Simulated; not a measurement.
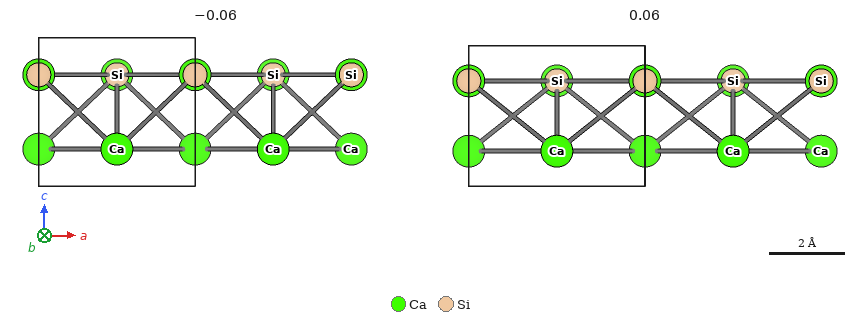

A crystal of CaSi (set up in Cmcm), under biaxial strain in the a–b plane (c and atoms relaxed), with energies (extrapolated to zero smearing) counted from the relaxed crystal, which is the row at zero. The picture shows the first and the last member. The picture is a ball-and-stick view of the cell of the calculation, repeated 2 × 1 × 1 with one cell outlined, seen along the b axis.

Computed with an electronic-structure code: DFT PBEsol, scalar-relativistic, plane waves, PAW. (plane-wave cutoff 420 eV; k-point mesh 8 × 4 × 10; occupations gaussian; smearing width 0.1 eV; no spin polarisation; force threshold 0.008 eV/Å)

```
strain  energy (meV/atom)  a (Å)   b (Å)  c (Å)
 −0.06              68.15  4.205  10.020  3.999
 −0.04              28.67  4.294  10.233  3.949
 −0.02               6.57  4.384  10.447  3.905
   0.0               0.00  4.473  10.660  3.862
  0.02               6.87  4.563  10.873  3.832
  0.04                  ?      ?       ?      ?
  0.06              54.38  4.742  11.299  3.780
```

### One row is withheld. What does the calculation give there?

A parabola through three neighbouring rows (0.0, 0.02, 0.06) gives, with Lagrange weights, (−0.3333)(0.00) + (1.0000)(6.87) + (0.3333)(54.38) = 24.99 meV/atom. The calculation gives 25.60 meV/atom (a = 4.652 Å, b = 11.086 Å, c = 3.804 Å). The estimate is 0.61 meV/atom too low. From the first member to the last: Ca–Si 2.914 → 3.334 Å, Ca–Si 2.969 → 3.314 Å, Ca–Ca 3.450 → 3.634 Å.

The whole series:

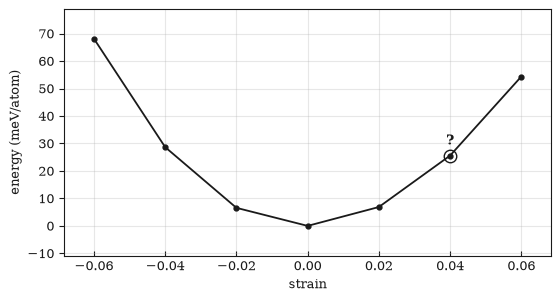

Whether another phase lies lower wasn't checked.

Wall time of the runs with 8 atoms in the input, where recorded: PBEsol single point, 27 s; PBEsol cell relaxation (6 runs), 1.8 to 3 min each. They ran on one thread of Arm Neoverse V2. Launch command: `dft run input.yaml --threads 1 --pin off --max-ram 2560MiB --backend cpu --events-out ev --progress --plain --runs-dir out`. This isn't a like-for-like benchmark. The hosts were shared with other jobs. The program was a development build.
